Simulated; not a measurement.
# Run report: Pd, geometry relaxation (part 1 of 2)

Pd (slab, 8 atoms in the cell), computed with DFT LDA, scalar-relativistic, plane waves, PAW, no spin polarisation.

The structure derives from an entry of the Crystallography Open Database. The input holds or restrains some coordinates. Figures and captions count atoms from 1; the log counts them from 0 in places.

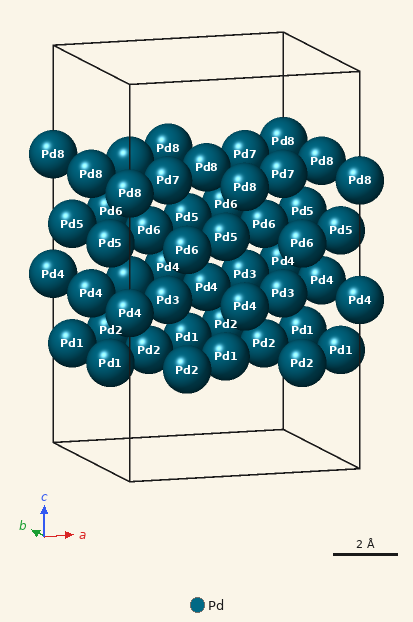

**Figure 1.** The starting structure (spheres-only view of the 2 × 2 repeat of the cell, with the vacuum cut short, seen slightly off an axis; atoms are numbered from 1 in the order of the input). An atom can appear more than once, as a periodic image.

**Key numbers**

- outcome: converged under the restraints of the input
- electrons treated: 144
- free energy: −54752.7690 eV
- work function, top face: 5.57 eV
- work function, bottom face: 5.57 eV
- Fermi energy: 3.269 eV
- gap on the k-point mesh: none (metallic)
- final volume: 335.40 Å³
- work function (upper face): 5.57 eV
- largest force (length of the vector) at the end, held atoms and coordinates included: 0.215 eV/Å
- hardware: 2 threads of Intel Xeon (Sapphire Rapids), 64 GiB of memory available, shared host
- wall time: 52 s (CPU time 1.7 min)
- peak memory: 0.83 GiB

**Remarks**

Warnings of the run: the exchange-correlation potential is rough where the density is thin.

**The input**
```yaml
crystal:
  lattice:
    - [3.8389498098, 0.0, 0.0]
    - [0.0, 3.8389498098, 0.0]
    - [0.0, 0.0, 22.7584247147]
  atoms:
    - { symbol: Pd, position: [0.0, 0.5, 0.3734880646] }
    - { symbol: Pd, position: [0.5, 0.0, 0.3734880646] }
    - { symbol: Pd, position: [0.5, 0.5, 0.4578293549] }
    - { symbol: Pd, position: [0.0, 0.0, 0.4578293549] }
    - { symbol: Pd, position: [0.0, 0.5, 0.5421706451] }
    - { symbol: Pd, position: [0.5, 0.0, 0.5421706451] }
    - { symbol: Pd, position: [0.5, 0.5, 0.6265119354] }
    - { symbol: Pd, position: [0.0, 0.0, 0.6265119354] }
basis:
  ecutwfc: 420
kpoints:
  mp_grid: { grid: [8, 8, 1] }
hamiltonian:
  xc: lda
scf:
  occupations: { method: gaussian, width: 0.1 }
output:
  forces: true
  eigenvalues: true
  write_density: true
  write_potential: true
  elf: true
  volumetric_format: npy
relax:
  adjacent_minimum: "off"
  f_tol: 0.03
  max_steps: 70
  constraints: [{ sites: [0, 1, 2, 3] }]
efield:
  axis: 3
  dipole_correction: true
```

Run as:
```bash
dft run input.yaml --threads 2 --pin off --max-ram 5120MiB --backend cpu --events-out ev --progress --plain --runs-dir out
```

**Output**
```
Engine: dft, x86_64-unknown-linux-gnu
Pseudopotentials: kind: paw
Pseudopotential: Pd, paw, valence charge 18, recommended cutoff 420 eV (normal), Pd.paw
Functional definition: SPW92
  exchange = slater_x
  correlation = pw_c
Crystal: 8 atoms, lattice volume = 335.403 Å³
Basis set: ecut = 420 eV, 6605 PW (Γ)
Bands: 87, of which v1, the nominal top of the filled ones, is band 72 counted from 1 (71 counted from 0)
Symmetry: 16 space group operations
k-points: 15 of 64
Non-local potential: Pd, projectors of the file, l = 0: 2, l = 1: 2, l = 2: 2, l = 3: 1
PAW form: soft (Blöchl's): semilocal exchange-correlation on the pseudo side does not see the compensation charge
PAW frozen core: Pd, regenerated for the run's functional, and the local potential with it (the file was generated under x = pbe(κ = 0.804, μ = 0.2195149727645171), c = pbe(β = 0.06672455060314922))
PAW one-centre angular grid: Pd, 590 points (default); XC on 64 Gauss nodes
Initial density: superposition of atomic densities (neutral atoms: chi_scale 0, normalization atom), corrected by the library's trained network
Initial wavefunctions: pseudopotential atomic-orbital guess
Functional: x = slater, c = lda
SCF iter   1: F=—  HF=-54752.943701 eV  |F-HF|=—  |Δ(HF+E_count)|=         —  Δρ=1.39e-2  dr2=2.57e0  ethr=1.77e-3  p=0.000 e·Å  D=1.42e-13 V/Å  ΔV_dip=-0.00 eV  dr2_dipole=2.06e-7  V_vac-E_F(+/−)=4.99/4.99 eV  ⟨swp⟩=7.3  Hψ=5763  notcnv=0  defer=35
efield: sawtooth ramp at fractional position 0.9500 (placed from the atoms, in the widest stretch of the axis that holds none; the zero of the levels goes with the place), width 0.1000; the density the first Hamiltonian is built on has a dipole p = 0.000 e·Å; the dipole correction subtracts the counter field D = 1.42e-13 V/Å, which shifts the + side's vacuum level by -0.00 eV against the − side's; the planar-averaged density in the ramp window peaks in size at 2.0e-5 e/Å³
preconditioner: auto → LDOS  [metal: Δε(μ)=0.013 eV  Ē_g=6.888 eV  σ=0.100 eV  W_gap=0.07  n_scr=80 (ndim 8)  ℏωp=18.1 eV  f_vac=0.604  D(μ)=20.82/eV (n_scr^D=196)  β→1.0]
SCF iter   2: F=—  HF=-54752.866640 eV  |F-HF|=—  |Δ(HF+E_count)|=   7.71e-2  Δρ=1.32e-2  dr2=6.63e-1  ethr=1.77e-3  p=-0.000 e·Å  D=-8.38e-5 V/Å  ΔV_dip=0.00 eV  dr2_dipole=2.04e-5  V_vac-E_F(+/−)=5.69/5.68 eV  ⟨swp⟩=2.1  Hψ=2116  notcnv=0  defer=117
SCF iter   3: F=—  HF=-54752.774434 eV  |F-HF|=—  |Δ(HF+E_count)|=   9.22e-2  Δρ=5.15e-3  dr2=3.73e-1  ethr=4.60e-4  p=0.000 e·Å  D=4.56e-5 V/Å  ΔV_dip=-0.00 eV  dr2_dipole=5.66e-7  V_vac-E_F(+/−)=5.49/5.49 eV  ⟨swp⟩=2.0  Hψ=1822  notcnv=0  defer=117
SCF iter   4: F=—  HF=-54752.766150 eV  |F-HF|=—  |Δ(HF+E_count)|=   8.28e-3  Δρ=3.12e-3  dr2=1.25e-1  ethr=2.59e-4  p=-0.000 e·Å  D=-1.46e-4 V/Å  ΔV_dip=0.00 eV  dr2_dipole=8.51e-6  V_vac-E_F(+/−)=5.55/5.55 eV  ⟨swp⟩=1.2  Hψ=1193  notcnv=0  defer=117
SCF iter   5: F=—  HF=-54752.760495 eV  |F-HF|=—  |Δ(HF+E_count)|=   5.66e-3  Δρ=1.24e-3  dr2=1.10e-2  ethr=8.67e-5  p=-0.000 e·Å  D=-8.71e-6 V/Å  ΔV_dip=0.00 eV  dr2_dipole=7.65e-9  V_vac-E_F(+/−)=5.62/5.62 eV  ⟨swp⟩=1.7  Hψ=1445  notcnv=0  defer=117
SCF iter   6: F=—  HF=-54752.759002 eV  |F-HF|=—  |Δ(HF+E_count)|=   1.49e-3  Δρ=3.07e-4  dr2=6.39e-4  ethr=7.61e-6  p=-0.000 e·Å  D=-4.17e-6 V/Å  ΔV_dip=0.00 eV  dr2_dipole=4.18e-8  V_vac-E_F(+/−)=5.60/5.60 eV  ⟨swp⟩=1.9  Hψ=1677  notcnv=0  defer=116
SCF iter   7: F=—  HF=-54752.759015 eV  |F-HF|=—  |Δ(HF+E_count)|=   1.34e-5  Δρ=8.23e-5  dr2=2.39e-5  ethr=1.56e-8  p=-0.000 e·Å  D=-1.82e-5 V/Å  ΔV_dip=0.00 eV  dr2_dipole=1.16e-7  V_vac-E_F(+/−)=5.58/5.58 eV  ⟨swp⟩=22.9  Hψ=14745  notcnv=0
SCF iter   8: F=-54752.759000 eV  HF=-54752.759015 eV  |F-HF|=1.58e-5  |Δ(HF+E_count)|=   1.11e-7  Δρ=4.27e-5  dr2=1.80e-5  ethr=1.56e-8  p=0.000 e·Å  D=7.45e-6 V/Å  ΔV_dip=-0.00 eV  dr2_dipole=1.52e-8  V_vac-E_F(+/−)=5.58/5.58 eV  ⟨swp⟩=16.4  Hψ=13491  notcnv=0
SCF 1 converged in 8 iterations: F = -54752.759000 eV  dr2 = 1.80e-5
  greatest PAW one-centre occupation: 0.998 electrons in one spin orbital (limit 2), on the Pd atom at site 7 (counted from 0), in its partial waves of l = 0
relax step   1: F+E_penalty+E_count = -54752.75899954 eV  Δ(F+E_penalty+E_count) = +0.000e0 eV  max|allowed force component| = 2.187e-1 eV/Å  Δτ_max = 0.0000 Å  (8 SCF iters, dr2 threshold 2.25e-5 eV, accepted)
Initial density: handed on by an earlier stage of this run
Initial wavefunctions: those handed on with the density
iter 1 solved again at ethr=4.51e-4 eV; its pass at ethr=3.10e-3 eV (dr2=6.49e-1 eV) is discarded
SCF iter   1: F=—  HF=-54752.795418 eV  |F-HF|=—  |Δ(HF+E_count)|=         —  Δρ=6.55e-3  dr2=5.91e-1  ethr=4.51e-4  p=0.000 e·Å  D=4.98e-6 V/Å  ΔV_dip=-0.00 eV  dr2_dipole=1.42e-1  V_vac-E_F(+/−)=5.55/5.55 eV  ⟨swp⟩=1.2  Hψ=4246  notcnv=0  defer=116
efield: sawtooth ramp at fractional position 0.9500 (handed on by an earlier solve), width 0.1000; the density the first Hamiltonian is built on has a dipole p = 0.000 e·Å; the dipole correction subtracts the counter field D = 4.98e-6 V/Å, which shifts the + side's vacuum level by -0.00 eV against the − side's; the planar-averaged density in the ramp window peaks in size at 4.4e-6 e/Å³
preconditioner: auto → LDOS  [metal: Δε(μ)=0.004 eV  Ē_g=7.141 eV  σ=0.100 eV  W_gap=0.02  n_scr=80 (ndim 8)  ℏωp=18.1 eV  f_vac=0.604  D(μ)=20.09/eV (n_scr^D=186)  β→1.0]
SCF iter   2: F=—  HF=-54752.791615 eV  |F-HF|=—  |Δ(HF+E_count)|=   3.80e-3  Δρ=3.65e-3  dr2=1.58e-1  ethr=4.10e-4  p=-0.011 e·Å  D=-5.96e-3 V/Å  ΔV_dip=0.14 eV  dr2_dipole=3.42e-2  V_vac-E_F(+/−)=5.70/5.56 eV  ⟨swp⟩=2.0  Hψ=1832  notcnv=0  defer=116
SCF iter   3: F=—  HF=-54752.770240 eV  |F-HF|=—  |Δ(HF+E_count)|=   2.14e-2  Δρ=1.45e-3  dr2=3.88e-2  ethr=1.10e-4  p=-0.002 e·Å  D=-1.17e-3 V/Å  ΔV_dip=0.03 eV  dr2_dipole=1.09e-2  V_vac-E_F(+/−)=5.59/5.56 eV  ⟨swp⟩=2.1  Hψ=1882  notcnv=0  defer=116
SCF iter   4: F=—  HF=-54752.769090 eV  |F-HF|=—  |Δ(HF+E_count)|=   1.15e-3  Δρ=6.49e-4  dr2=4.02e-3  ethr=2.69e-5  p=-0.001 e·Å  D=-6.51e-4 V/Å  ΔV_dip=0.01 eV  dr2_dipole=4.98e-4  V_vac-E_F(+/−)=5.59/5.57 eV  ⟨swp⟩=2.0  Hψ=1740  notcnv=0  defer=116
SCF iter   5: F=—  HF=-54752.768705 eV  |F-HF|=—  |Δ(HF+E_count)|=   3.85e-4  Δρ=2.88e-4  dr2=8.45e-4  ethr=2.79e-6  p=-0.001 e·Å  D=-3.80e-4 V/Å  ΔV_dip=0.01 eV  dr2_dipole=6.92e-5  V_vac-E_F(+/−)=5.58/5.57 eV  ⟨swp⟩=2.1  Hψ=1707  notcnv=0  defer=116
SCF iter   6: F=—  HF=-54752.768172 eV  |F-HF|=—  |Δ(HF+E_count)|=   5.33e-4  Δρ=1.68e-4  dr2=3.33e-4  ethr=5.87e-7  p=-0.000 e·Å  D=-1.45e-5 V/Å  ΔV_dip=0.00 eV  dr2_dipole=6.16e-9  V_vac-E_F(+/−)=5.57/5.57 eV  ⟨swp⟩=1.8  Hψ=1453  notcnv=0  defer=116
SCF iter   7: F=—  HF=-54752.768177 eV  |F-HF|=—  |Δ(HF+E_count)|=   4.32e-6  Δρ=1.05e-4  dr2=1.27e-4  ethr=2.31e-7  p=0.000 e·Å  D=1.21e-4 V/Å  ΔV_dip=-0.00 eV  dr2_dipole=9.58e-8  V_vac-E_F(+/−)=5.57/5.57 eV  ⟨swp⟩=1.5  Hψ=1327  notcnv=0  defer=116
SCF iter   8: F=—  HF=-54752.768179 eV  |F-HF|=—  |Δ(HF+E_count)|=   2.28e-6  Δρ=2.65e-5  dr2=8.36e-6  ethr=8.82e-8  p=0.000 e·Å  D=2.13e-4 V/Å  ΔV_dip=-0.00 eV  dr2_dipole=1.84e-7  V_vac-E_F(+/−)=5.57/5.57 eV  ⟨swp⟩=1.4  Hψ=1325  notcnv=0  defer=116
SCF iter   9: F=-54752.768181 eV  HF=-54752.768181 eV  |F-HF|=1.46e-8  |Δ(HF+E_count)|=   1.58e-6  Δρ=9.74e-6  dr2=5.60e-7  ethr=2.08e-9  p=0.000 e·Å  D=2.08e-4 V/Å  ΔV_dip=-0.00 eV  dr2_dipole=6.63e-8  V_vac-E_F(+/−)=5.57/5.57 eV  ⟨swp⟩=20.8  Hψ=12121  notcnv=0
SCF 2 converged in 9 iterations: F = -54752.768181 eV  dr2 = 5.60e-7
relax step   2: F+E_penalty+E_count = -54752.76818058 eV  Δ(F+E_penalty+E_count) = -9.181e-3 eV  max|allowed force component| = 6.660e-2 eV/Å  Δτ_max = 0.0681 Å  (9 SCF iters, dr2 threshold 2.99e-6 eV, accepted)
SCF iter   1: F=—  HF=-54752.770653 eV  |F-HF|=—  |Δ(HF+E_count)|=         —  Δρ=1.25e-3  dr2=1.92e-2  ethr=1.80e-4  p=0.000 e·Å  D=2.09e-4 V/Å  ΔV_dip=-0.00 eV  dr2_dipole=4.31e-3  V_vac-E_F(+/−)=5.57/5.58 eV  ⟨swp⟩=2.3  Hψ=2313  notcnv=0  defer=114
efield: sawtooth ramp at fractional position 0.9500 (handed on by an earlier solve), width 0.1000; the density the first Hamiltonian is built on has a dipole p = 0.000 e·Å; the dipole correction subtracts the counter field D = 2.09e-4 V/Å, which shifts the + side's vacuum level by -0.00 eV against the − side's; the planar-averaged density in the ramp window peaks in size at 3.8e-6 e/Å³
preconditioner: auto → LDOS  [metal: Δε(μ)=0.033 eV  Ē_g=7.119 eV  σ=0.100 eV  W_gap=0.18  n_scr=80 (ndim 8)  ℏωp=18.1 eV  f_vac=0.604  D(μ)=21.25/eV (n_scr^D=204)  β→1.0]
SCF iter   2: F=—  HF=-54752.770475 eV  |F-HF|=—  |Δ(HF+E_count)|=   1.78e-4  Δρ=7.55e-4  dr2=6.22e-3  ethr=1.34e-5  p=0.002 e·Å  D=1.29e-3 V/Å  ΔV_dip=-0.03 eV  dr2_dipole=1.31e-3  V_vac-E_F(+/−)=5.55/5.58 eV  ⟨swp⟩=2.0  Hψ=2079  notcnv=0  defer=114
SCF iter   3: F=—  HF=-54752.769591 eV  |F-HF|=—  |Δ(HF+E_count)|=   8.84e-4  Δρ=2.72e-4  dr2=1.69e-3  ethr=4.32e-6  p=0.001 e·Å  D=3.10e-4 V/Å  ΔV_dip=-0.01 eV  dr2_dipole=4.91e-4  V_vac-E_F(+/−)=5.57/5.58 eV  ⟨swp⟩=2.0  Hψ=1785  notcnv=0  defer=114
SCF iter   4: F=—  HF=-54752.769563 eV  |F-HF|=—  |Δ(HF+E_count)|=   2.83e-5  Δρ=1.85e-4  dr2=2.63e-4  ethr=1.17e-6  p=0.000 e·Å  D=1.92e-4 V/Å  ΔV_dip=-0.00 eV  dr2_dipole=5.13e-5  V_vac-E_F(+/−)=5.57/5.57 eV  ⟨swp⟩=2.0  Hψ=1734  notcnv=0  defer=114
SCF iter   5: F=—  HF=-54752.769553 eV  |F-HF|=—  |Δ(HF+E_count)|=   9.63e-6  Δρ=4.38e-5  dr2=3.08e-5  ethr=1.83e-7  p=0.000 e·Å  D=1.69e-4 V/Å  ΔV_dip=-0.00 eV  dr2_dipole=6.29e-6  V_vac-E_F(+/−)=5.57/5.57 eV  ⟨swp⟩=2.1  Hψ=1639  notcnv=0  defer=114
SCF iter   6: F=—  HF=-54752.768968 eV  |F-HF|=—  |Δ(HF+E_count)|=   5.85e-4  Δρ=2.40e-5  dr2=6.80e-6  ethr=2.14e-8  p=0.000 e·Å  D=1.35e-4 V/Å  ΔV_dip=-0.00 eV  dr2_dipole=4.94e-8  V_vac-E_F(+/−)=5.57/5.57 eV  ⟨swp⟩=1.9  Hψ=1550  notcnv=0  defer=114
SCF iter   7: F=—  HF=-54752.768969 eV  |F-HF|=—  |Δ(HF+E_count)|=   7.31e-7  Δρ=1.73e-5  dr2=3.23e-6  ethr=4.72e-9  p=0.000 e·Å  D=1.30e-4 V/Å  ΔV_dip=-0.00 eV  dr2_dipole=5.68e-11  V_vac-E_F(+/−)=5.57/5.57 eV  ⟨swp⟩=1.4  Hψ=1314  notcnv=0  defer=114
SCF iter   8: F=—  HF=-54752.768969 eV  |F-HF|=—  |Δ(HF+E_count)|=   2.83e-7  Δρ=5.65e-6  dr2=4.86e-7  ethr=2.25e-9  p=0.000 e·Å  D=1.28e-4 V/Å  ΔV_dip=-0.00 eV  dr2_dipole=7.91e-9  V_vac-E_F(+/−)=5.57/5.57 eV  ⟨swp⟩=1.1  Hψ=1190  notcnv=0  defer=114
SCF iter   9: F=-54752.768969 eV  HF=-54752.768969 eV  |F-HF|=1.31e-8  |Δ(HF+E_count)|=   9.91e-8  Δρ=2.12e-6  dr2=3.50e-8  ethr=6.94e-11  p=0.000 e·Å  D=1.28e-4 V/Å  ΔV_dip=-0.00 eV  dr2_dipole=4.28e-9  V_vac-E_F(+/−)=5.57/5.57 eV  ⟨swp⟩=17.3  Hψ=10864  notcnv=0
SCF 3 converged in 9 iterations: F = -54752.768969 eV  dr2 = 3.50e-8
relax step   3: F+E_penalty+E_count = -54752.76896912 eV  Δ(F+E_penalty+E_count) = -7.885e-4 eV  max|allowed force component| = 8.871e-4 eV/Å  Δτ_max = 0.0144 Å  (9 SCF iters, accepted)
```

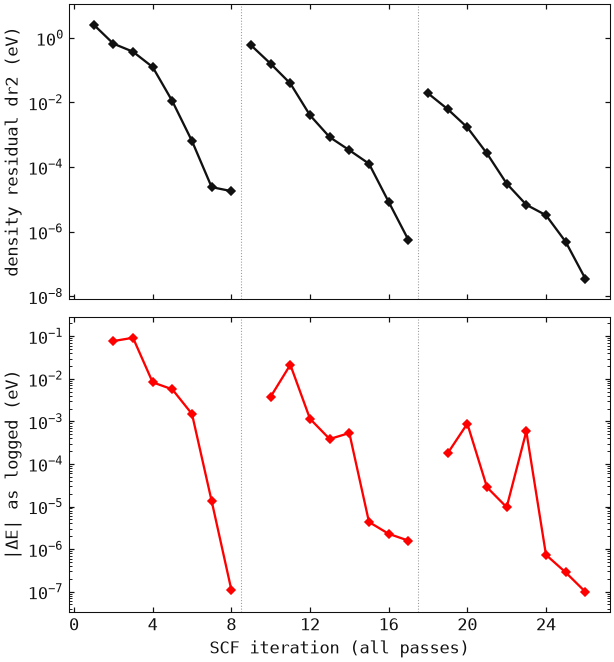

**Figure 2.** Convergence of the self-consistent field: density residual dr2 and size of the energy change against the SCF iteration. The dotted lines part the SCF passes of the relaxation: geometry steps, rejected trials and re-solves on a re-selected basis. The passes take 8, 9 and 9 iterations.

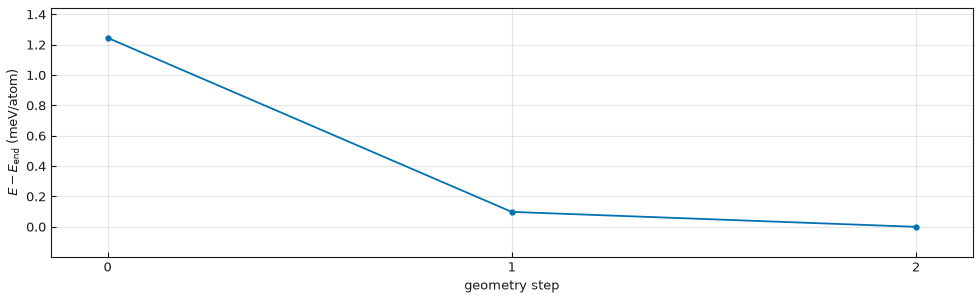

**Figure 3.** Progress of the restrained relaxation, step by step (the first geometry is step 0 here and step 1 in the log).

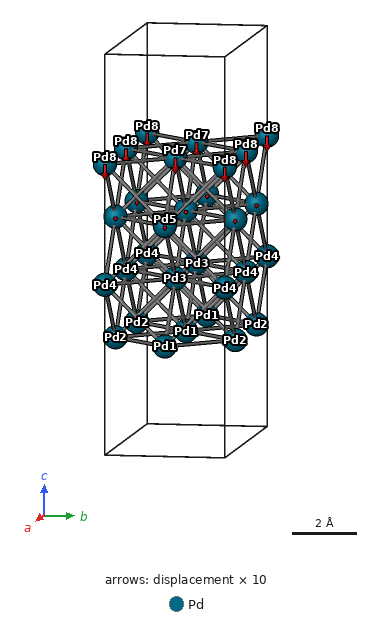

**Figure 4.** The starting structure with the displacements as red arrows, magnified 10 times (ball-and-stick view of the 2 × 1 repeat of the cell, with the vacuum cut short, seen slightly off an axis). The largest moves, 0.054 Å, are those of Pd7 and Pd8. The cell doesn't change. Among the contacts that change: Pd5–Pd7 2.715 → 2.688 Å, Pd3–Pd5 2.715 → 2.703 Å. The energy falls by 1.2 meV per atom in 2 geometry steps. The largest force component left free by the constraints goes from 0.22 to 0.00089 eV/Å. (Atoms are counted from 1 in the order of the input.)
